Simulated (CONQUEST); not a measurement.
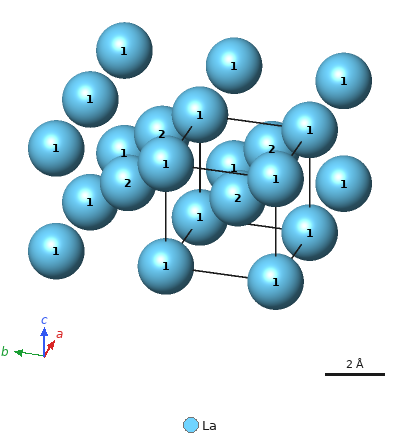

Fig. 1: The structure (spheres-only view of the cell of the calculation, repeated 2 × 2 × 1, seen at an oblique angle; atoms are numbered from 1 in the order of the input).

## Density-of-states run of La

The run: density-of-states run of La (Im-3m, 2 atoms in the cell). Method and program: Kohn-Sham DFT of a periodic cell, PBEsol, PseudoDojo NC PBEsol, no spin polarisation (CONQUEST 1.3).

The structure derives from a Materials Project entry. The geometry was changed: volume scaled by 0.8.

**The program's output**
```
Simulation cell dimensions:     3.9432 A  x     3.9432 A  x     3.9432 A

      Atomic coordinates (A )
         Atom         X         Y         Z  Species
            1    0.0000    0.0000    0.0000        1
            2    3.7258    3.7258    3.7258        1

         Monkhorst-Pack mesh:   7 x   7 x   7 gamma-centred
        This calculation includes non-local pseudopotentials,
         with a maximum core radius of      7.86147460

    Job title: La
    Job to be run: static calculation

    Ground state search:
      Support functions represented with PAO basis
      1:1 PAO to SF mapping
      Non-spin-polarised electrons
      Solving for the K matrix using diagonalisation
      Using Fermi-Dirac smearing

    Integration grid size:     48 x   48 x   48

    Integration grid spacing:  0.082 A  x 0.082 A  x 0.082 A

    Number of species:  1
    --------------------------------------------------------
    |   #  mass (au)  Charge (e)  SF Rad (A )  NSF  Label  |
    --------------------------------------------------------
    |   1    138.910      11.000        4.272   33  La     |
    --------------------------------------------------------
          SCF tolerance:                 0.00000001
          SCF iterations:               100

    LibXC version:  6. 2. 2
    Using the GGA functional Perdew, Burke & Ernzerhof SOL
    Using the GGA functional Perdew, Burke & Ernzerhof SOL

           radial cut-off to be used is taken to be max PAO cut-off radius for this species:    7.861475

           greatest ang. mom. for making density from PAOs:  3
    Minimum blocs/proc is     1728. Maximum blocs/proc is     1728
    set_atom_dens: In set_atomic_density, electrons :      22.000000000000
 matrix_size & matrix_size_padH =           66          66

    Screened ion int: energy:     -49.260925324276 Ha

    new_SC_potl: Starting.  Tolerance:  0.10000E-07

    PulayMixSC: Starting Pulay mixing, A_up =  0.500 A_dn =  0.500
    PulayMixSC: Spin non-polarised calculation.
          Harris-Foulkes Energy            :       -70.196330662283216 Ha
          GroundState Energy (E-(1/2)TS)   :       -70.197227791812765 Ha
          Free Energy (E-TS)               :       -70.198124921342313 Ha
          DFT Total Energy                 :       -70.194223319431870 Ha
          Total number of electrons        :        21.999999999999563
    PulayMixSC: Pulay iteration     1 residual:              0.12907E-02
          Harris-Foulkes Energy            :       -70.195121806304286 Ha
          GroundState Energy (E-(1/2)TS)   :       -70.196036681784378 Ha
          Free Energy (E-TS)               :       -70.196951557264470 Ha
          DFT Total Energy                 :       -70.195117812945114 Ha
          Total number of electrons        :        22.000041194006887
    PulayMixSC: Pulay iteration     2 residual:              0.47367E-03
          Harris-Foulkes Energy            :       -70.195124167017667 Ha
          GroundState Energy (E-(1/2)TS)   :       -70.196043646030290 Ha
          Free Energy (E-TS)               :       -70.196963125042927 Ha
          DFT Total Energy                 :       -70.195126046081413 Ha
          Total number of electrons        :        22.000068175092380
    PulayMixSC: Pulay iteration     3 residual:              0.14383E-03
          Harris-Foulkes Energy            :       -70.195127653567070 Ha
          GroundState Energy (E-(1/2)TS)   :       -70.196046833853842 Ha
          Free Energy (E-TS)               :       -70.196966014140614 Ha
          DFT Total Energy                 :       -70.195127627773843 Ha
          Total number of electrons        :        22.000082170330067
    PulayMixSC: Pulay iteration     4 residual:              0.56133E-05
          Harris-Foulkes Energy            :       -70.195126976631258 Ha
          GroundState Energy (E-(1/2)TS)   :       -70.196046323625993 Ha
          Free Energy (E-TS)               :       -70.196965670620742 Ha
          DFT Total Energy                 :       -70.195126954203758 Ha
          Total number of electrons        :        22.000082294447868
    PulayMixSC: Pulay iteration     5 residual:              0.31000E-05
          Harris-Foulkes Energy            :       -70.195127288729793 Ha
          GroundState Energy (E-(1/2)TS)   :       -70.196046567227071 Ha
          Free Energy (E-TS)               :       -70.196965845724336 Ha
          DFT Total Energy                 :       -70.195127288702906 Ha
          Total number of electrons        :        22.000081702025778
    PulayMixSC: Pulay iteration     6 residual:              0.14112E-06
          Harris-Foulkes Energy            :       -70.195127345629984 Ha
          GroundState Energy (E-(1/2)TS)   :       -70.196046621115528 Ha
          Free Energy (E-TS)               :       -70.196965896601057 Ha
          DFT Total Energy                 :       -70.195127345629672 Ha
          Total number of electrons        :        22.000081776820760
    PulayMixSC: Pulay iteration     7 residual:              0.54899E-08
    PulayMixSC: Reached SCF tolerance of  0.54899E-08 after      7 iterations
      | Number of electrons      =        22.000082
      |* band energy as 2Tr[K.H] =       -16.885242439384793 Ha
      |  screened ion-ion energy =       -49.260925324275931 Ha
      |  Ha correction           =         0.139848180001891 Ha
      |  XC correction           =        -4.188807753635193 Ha
      | GS Energy as E-(1/2)TS   =       -70.196046621115528 Ha
      | Free Energy as E-TS      =       -70.196965896601057 Ha
      |* Harris-Foulkes energy   =       -70.195127345629984 Ha
      |* DFT total energy        =       -70.195127345629672 Ha
      |  estimated accuracy      =        -0.000000000000313 Ha
    get_E_and_F: Change in energy during last step of electronic optimisation: -0.56900E-07

    BIBLIOGRAPHY: Please consider citing the following references in the conquest.bib file

    CONQUEST:         Bowler2002pt, Miyazaki2004, Nakata2020
    Basis:            Bowler2019
    DM:               Bowler:2006xr
    Pseudopotentials: Hamann2013, Bowler2019
    XC references from LibXC:
```

**File coords.dat**
```
    3.9431802330     0.0000000000     0.0000000000
    0.0000000000     3.9431802330     0.0000000000
    0.0000000000     0.0000000000     3.9431802330
2
  0.0000000000   0.0000000000   0.0000000000 1 T T T
  0.5000000000   0.5000000000   0.5000000000 1 T T T
```

**File PostProcessCQ.log**
```
CONQUEST charge density conversion and STM image simulation

D. R. Bowler (UCL) and A. Nakata (NIMS)

  Creating projected density of states (pDOS); also generating DOS

  Calculating density of states (DOS)
    Reading k-points from eigenvalues file, not setting from input file
    Fermi level:     -0.22023 Ha   (=    -5.993 eV)
  Reading bands between   -0.100E+13Ha and    0.100E+13Ha
  Bands     1 to    66 were written out by CONQUEST
  DOS lower limit set by user:     -0.67020 Ha
  DOS upper limit set by user:      0.12980 Ha
  Sigma set by user:     0.005000 Ha
  Dividing DOS into   401 bins of width     0.002100 Ha
 iDOS_low is    8.0000000135998643
  DOS between      -0.690 Ha and Ef integrates to        6.000 electrons
  DOS between      -0.690 Ha and       0.150 Ha integrates to       51.216 electrons

  Calculating projected density of states (DOS)
    Resolving in l
    Producing pDOS for all atoms in cell
  Opening block file: hilbert_make_blk.dat
  Original run on        1 processors
  Results of integrating pDOS between      -0.690 and       0.150 Ha (electrons per atom).
       Atom       Total        l=0        l=1        l=2
          1       3.000      0.278      0.236      2.302      0.184
          2       3.000      0.278      0.236      2.302      0.184
  Integrated pDOS:       6.000 electrons
```

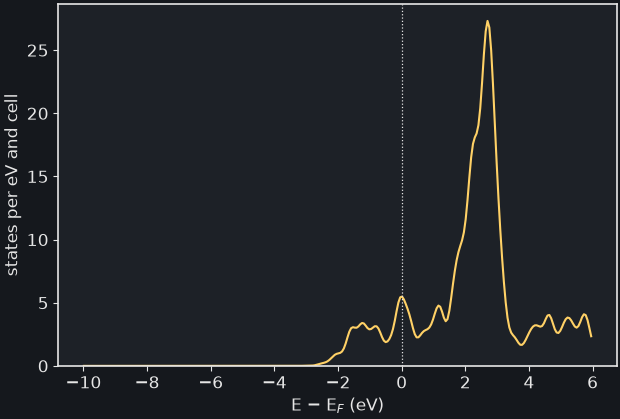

Fig. 2: Density of states from the levels on the mesh of the run, whose fine structure reflects that mesh, with energies from the Fermi level of the run. At the top of the window the curve may fall because the computed bands end.

This output came from the following input.

**The input**
```
IO.Title La
IO.Coordinates coords.dat
IO.FractionalAtomicCoords T
IO.Iprint 2
IO.Iprint_init 1
General.NumberOfSpecies 1
General.PseudopotentialType hamann
General.DistanceUnits A
AtomMove.TypeOfRun static
AtomMove.FullStress T
Grid.GridCutoff 200
DM.SolutionMethod diagon
Diag.MPMesh T
Diag.GammaCentred T
Diag.MPMeshX 7
Diag.MPMeshY 7
Diag.MPMeshZ 7
Diag.kT 0.00183747
minE.SCTolerance 1e-8
SC.MaxIters 100
IO.AtomChargeOutput T
SC.LateStageReset 10
IO.writeDOS T
IO.write_proj_DOS T
%block ChemicalSpeciesLabel
1 138.910 La
%endblock
```

Run as:
```bash
Conquest, then PostProcessCQ with the Process lines added to Conquest_input
```

**Summary**

| quantity | value |
| --- | --- |
| outcome | converged |
| space group (tolerance 0.01 Å) | Im-3m (229) |
| electrons treated | 22 |
| free energy | −1910.1568 eV |
| Fermi energy of the self-consistent step | −5.993 eV |
| gap on the k-point mesh | none (metallic) |
| hardware | 1 thread of Intel Xeon (Granite Rapids), 64 GiB of memory available, shared host |
| wall time | 71 s |
| peak memory | 1.1 GiB |

**Notes**

Settings noted for this run: SC.LateStageReset set to 10; minE.SCTolerance set to 1e-8. Points of doubt noted for this run: output prints bohr positions as angstrom.
